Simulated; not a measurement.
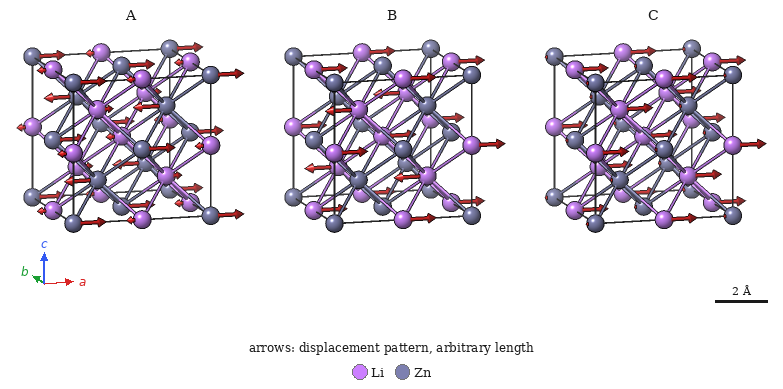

Three optical modes of solid LiZn relaxed at 25 GPa at the zone centre, in no order (one member of each degenerate set). The red arrows are the displacements of the atoms (eigenvector over the root of the mass), of arbitrary overall length and sign. Style: ball-and-stick. Shown: the conventional cell (4 times the calculation's cell), slightly off an axis. Lengths and directions refer to the drawn axes.

Method: DFT PBEsol, scalar-relativistic, plane waves, PAW. Settings: plane-wave cutoff 420 eV; k-point mesh 14 × 14 × 14; occupations fermi dirac; smearing width 0.15 eV; target pressure 25 GPa; no spin polarisation.

The frequencies depend somewhat on the k-mesh and the smearing.

Q: Rank the modes by frequency, softest first.

A: A (243 cm⁻¹), C (419 cm⁻¹), B (562 cm⁻¹). A, T₂g: All motion is along a; atoms of one kind move against one another, with no net shift of any sublattice; the kinetic energy is shared as Zn 99 %, Li 1 %. C, T₁u: The Li sublattice moves against the Zn sublattice, along a; the kinetic energy is shared as Li 90 %, Zn 10 %. B, T₂g: The Zn atoms hardly move; all motion is along a; atoms of one kind move against one another, with no net shift of their sublattice; the kinetic energy is shared as Li 99 %, Zn 1 %. The crystal is metallic in this run.

The PBEsol phonon run behind this needed 76 s of wall time on one thread of Arm Neoverse V1, with a peak memory of 0.99 GiB. Command: `dft run input.yaml --threads 1 --pin off --max-ram 3072MiB --backend cpu --events-out ev --progress --plain --runs-dir out`. The host was shared with other jobs. The program was a development build.
